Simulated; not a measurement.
The input:

```
crystal:
  lattice:
    - [4.3910010617, 0.0, 0.0]
    - [-2.1955005309, 3.8027184675, 0.0]
    - [0.0, 0.0, 7.184]
  atoms:
    - { symbol: Ca, position: [0.0, 0.0, 0.0] }
    - { symbol: Cd, position: [0.3333333333, 0.6666666667, 0.6331] }
    - { symbol: Cd, position: [0.6666666667, 0.3333333333, 0.3669] }
    - { symbol: As, position: [0.3333333333, 0.6666666667, 0.2382] }
    - { symbol: As, position: [0.6666666667, 0.3333333333, 0.7618] }
kpoints:
  mp_grid: { grid: [9, 9, 5] }
  band_path:
    path:
      - [0.0, 0.0, 0.0]
      - [0.5, 0.0, 0.0]
      - [0.3333333333, 0.3333333333, 0.0]
      - [0.0, 0.0, 0.0]
      - [0.0, 0.0, 0.5]
      - [0.5, 0.0, 0.5]
      - [0.3333333333, 0.3333333333, 0.5]
      - [0.0, 0.0, 0.5]
      - [0.5, 0.0, 0.5]
    npoints: 8
scf:
  occupations: { method: fermi_dirac, width: 0.05 }
hamiltonian:
  xc: pbe
  pseudopotentials: { kind: paw }
output:
  forces: true
  stress: true
  eigenvalues: true
  efg: { contact_densities: true }
  populations: true
  bader: true
  dos: { projected: true, de: 0.2, e_range: [-14, 8] }
```

Predict the main features of the band structure and density of states. The path is Γ–M–K–Γ–A–L–H–A–L.

A semiconductor. The gap along this path is 0.29 eV and direct: both edges lie at Γ. Two bands meet at the valence-band top at Γ: it is doubly degenerate (spin aside). The top valence band spans 2.0 eV and the lowest conduction band 2.2 eV. The direct gaps are 1.24 eV at A, 2.46 eV at L and 3.48 eV at H.

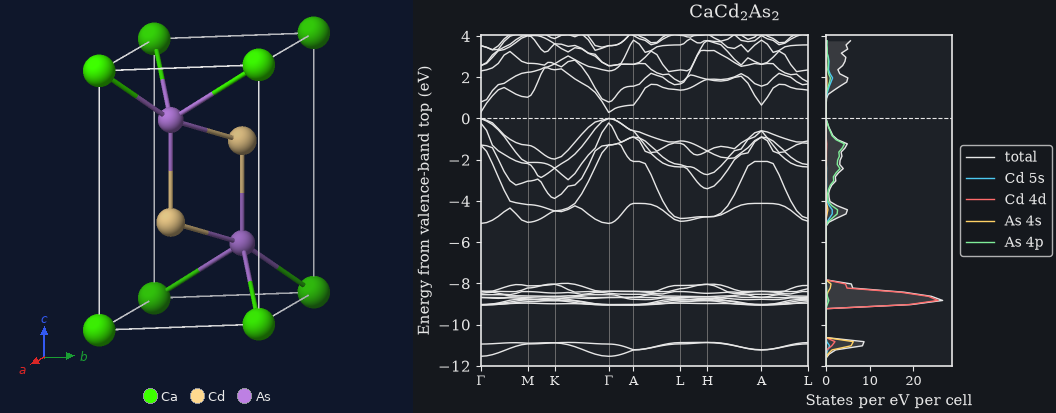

Band structure and density of states, beside the structure. Energies are counted from the top of the valence band. The path runs straight from each named point to the next. The partial curves are projected on Löwdin-orthogonalised atomic shells; they sum to less than the total at higher energies, where shells without a projector contribute.

Time and hardware: the run behind this (5 atoms in its input) took 31 s of wall time on 2 threads (processor not recorded). The program was a development build.
